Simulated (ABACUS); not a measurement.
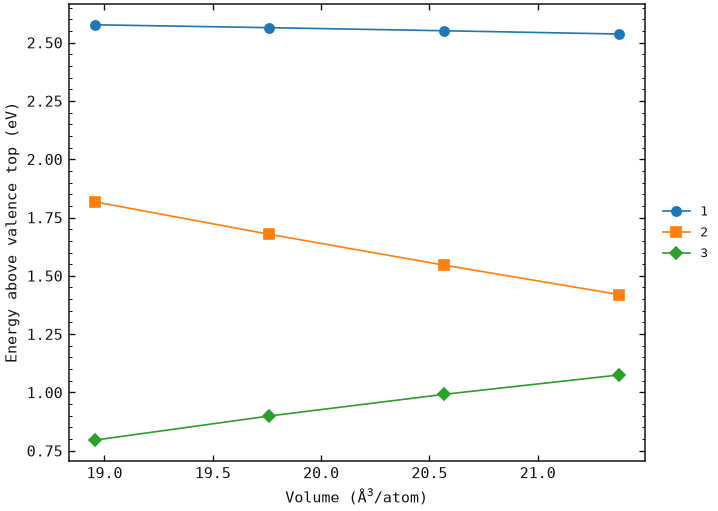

Lowest conduction level at each named k point, counted from the valence-band top at Γ. The curves are numbered.

System: diamond-type Si, space group Fd-3m (No. 227), 2 atoms in the primitive cell. The cell is scaled uniformly. Method: OLYP, PseudoDojo NC SR 0.5 PBE stringent, no spin polarisation, no spin-orbit coupling, 6×6×6 k mesh, 490 eV cutoff, Fermi-Dirac smearing of 0.05 eV (ABACUS 3.10.1).

Question: Which curve belongs to which k point: L, X and Γ?

Answer: 1 is Γ; 2 is L; 3 is X. X rises by 0.27 eV, L falls by 0.40 eV and Γ falls by 0.04 eV.

Question: Which of these conduction levels is lowest, and does that change?

Answer: The lowest is the one at X, over the whole range.

The smallest gap over all k points computed is 0.80, 0.89, 0.96 and 1.02 eV in turn; it lies up to 0.05 eV under the lowest value plotted. The potentials were made for another functional. LDA, GGA and most meta-GGA functionals understate gaps.

Time and hardware: 4 timed runs behind this (OLYP equation of state; inputs of 2 atoms) took 1.9 to 2.6 s of wall time each, on 4 MPI ranks of Intel Xeon Platinum 8259CL (Skylake/Cascade Lake). The hosts were shared with other jobs.
